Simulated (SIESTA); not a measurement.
# A series of single points on TiPd₂

System: TiPd₂ (I4/mmm, 3 atoms in the cell).
Method: Kohn-Sham DFT of a periodic cell, PBEsol, PseudoDojo 0.4 standard, converted to PSML, no spin polarisation (SIESTA 5.4.2).

The 7 runs differ only in the geometry, by an even scaling of the cell at fixed fractional positions. The structure derives from a Materials Project entry.

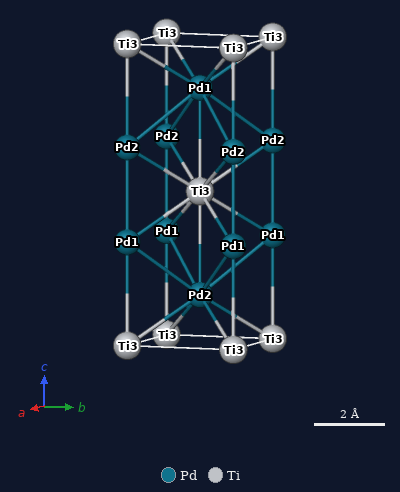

Figure 1. The structure of run 4 (ball-and-stick view of the cell 2 times as large as that of the calculation, set on its symmetry axes, seen slightly off an axis; atoms are numbered from 1 in the order of the input). An atom can appear more than once, as a periodic image.

## Input of run 4
```
SystemName                      TiPd2
SystemLabel                     TiPd2
NumberOfSpecies                 2
NumberOfAtoms                   3
%block ChemicalSpeciesLabel
  1  46 Pd
  2  22 Ti
%endblock ChemicalSpeciesLabel

LatticeConstant                 1.0 Ang
%block LatticeVectors
    -1.6373980000     1.6373980000     4.3882330000
     1.6373980000    -1.6373980000     4.3882330000
     1.6373980000     1.6373980000    -4.3882330000
%endblock LatticeVectors
AtomicCoordinatesFormat         Fractional
%block AtomicCoordinatesAndAtomicSpecies
     0.3431350000     0.3431350000     0.0000000000  1  Pd
     0.6568650000     0.6568650000     0.0000000000  1  Pd
     0.0000000000     0.0000000000     0.0000000000  2  Ti
%endblock AtomicCoordinatesAndAtomicSpecies

%block kgrid.MonkhorstPack
   11   0   0  0.0
    0  11   0  0.0
    0   0  11  0.0
%endblock kgrid.MonkhorstPack
XC.Functional                   GGA
XC.Authors                      PBEsol
PAO.BasisSize                   DZP
PAO.EnergyShift                 0.003 Ry
Mesh.Cutoff                     800 Ry
OccupationFunction              FD
ElectronicTemperature           0.05 eV
MaxSCFIterations                120
SCF.MustConverge                false
SCF.Mixer.Method                Pulay
SCF.Mixer.Weight                0.25
SCF.Mixer.History               8
SCF.DM.Tolerance                5.0e-05
SCF.H.Tolerance                 1.0e-03 eV
WriteForces                     true
Charge.Mulliken                 end
Charge.Hirshfeld                end
Charge.Voronoi                  end
SaveRho                         true
SaveElectrostaticPotential      true
%block PAO.Basis
  Pd 5
  n=4 0 2
    2.827 0.000
  n=5 0 2
    8.651 0.000
  n=4 1 2
    3.241 0.000
  n=5 1 1
    8.651
  n=4 2 2
    5.842 0.000
  Ti 5
  n=3 0 2
    3.151 0.000
  n=4 0 2
    8.703 0.000
  n=3 1 2
    3.568 0.000
  n=4 1 1
    8.703
  n=3 2 2
    6.267 0.000
%endblock PAO.Basis
```

Command:
```bash
siesta < TiPd2.fdf > TiPd2.out 2>&1
```

Run 3 has the same physical settings and fractional positions; its lattice vectors (Å) are:
```
  -1.626408    1.626408    4.358781
   1.626408   -1.626408    4.358781
   1.626408    1.626408   -4.358781
```

## Results, with one run withheld

| run | volume per atom (Å³) | free energy per atom, from the lowest run given (meV) | pressure (GPa) |
| --- | --- | --- | --- |
| 1 | 14.746 | 1.12 | 2.57 |
| 2 | 15.059 | 0.00 | −1.32 |
| 3 | 15.373 | ? | ? |
| 4 | 15.687 | 18.66 | −7.99 |
| 5 | 16.001 | 36.98 | −10.59 |
| 6 | 16.314 | 59.96 | −12.85 |
| 7 | 16.628 | 87.67 | −15.10 |

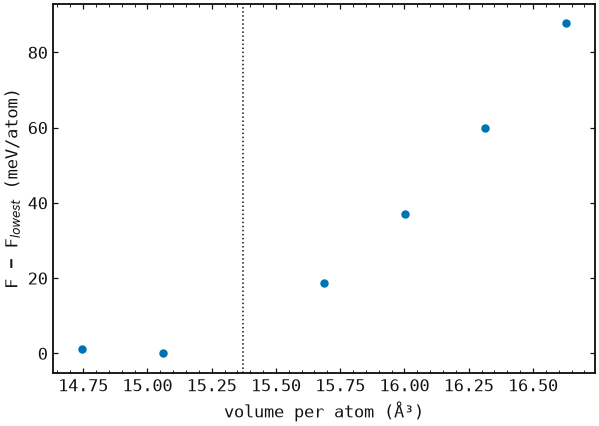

Figure 2. Free energy per atom of the runs given; the dotted line marks run 3.

Fit the runs given and predict run 3.

A cubic polynomial in V^(−2/3) (the Birch–Murnaghan form), fitted to the 6 runs given, misses them by at most 0.08 meV per atom. With x = V^(−2/3) − 0.15938 Å⁻², it reads F = 20.156 − 7547.4 x + 6.797e+05 x² + 1.9512e+06 x³ (meV per atom). At run 3 it gives 6.14 meV per atom, and the run itself gives 6.05. The slope of the fit gives a pressure −dF/dV of −4.83 GPa there, and the run prints −4.80 GPa. The fit has its minimum at 14.947 Å³ per atom, where V d²F/dV² gives 184 GPa. Cell shape and fractional positions are held, so this is the stiffness under even scaling; the relaxed bulk modulus wasn't computed.

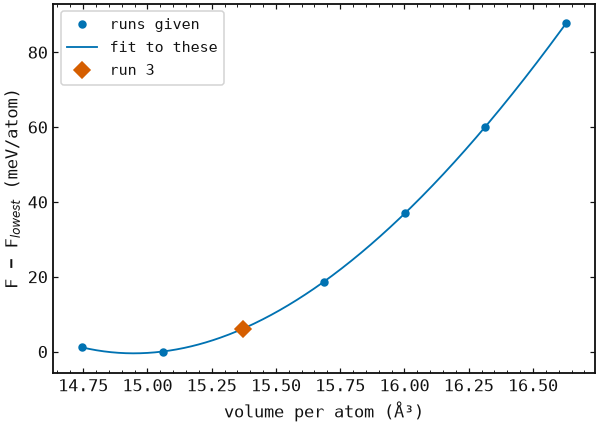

Figure 3. The fit and the withheld run.

## Some lines of the output (run 3)
```
[...]
outcell: Cell volume (Ang**3)        :     46.1195
stepf: Fermi-Dirac step function
siesta: Etot    =     -8947.219718
siesta: FreeEng =     -8947.234119
        iscf     Eharris(eV)        E_KS(eV)     FreeEng(eV)     dDmax    Ef(eV) dHmax(eV)
siesta: E_KS(eV) =            -8954.0516
siesta: E_KS - E_eggbox =     -8954.0516
siesta: Etot    =     -8954.051590
siesta: FreeEng =     -8954.070619
siesta:         Fermi =      -7.069037
siesta: Cell volume =         46.119465 Ang**3
    Orbital volume contribution        =           4.323695 eV
```

Notes: Points of doubt noted for this run: mulliken charges of long orbitals. With a small basis of atomic orbitals these values can differ much from converged plane-wave results.

Time and hardware: 7 timed runs behind this (PBEsol single point; inputs of 3 atoms) took 2.6 to 3.3 min of wall time each (median 2.9 min), on one thread of Arm Neoverse V2. Launch command of the longest: `siesta TiPd2.fdf > TiPd2.out 2>&1`. The hosts were shared with other jobs.
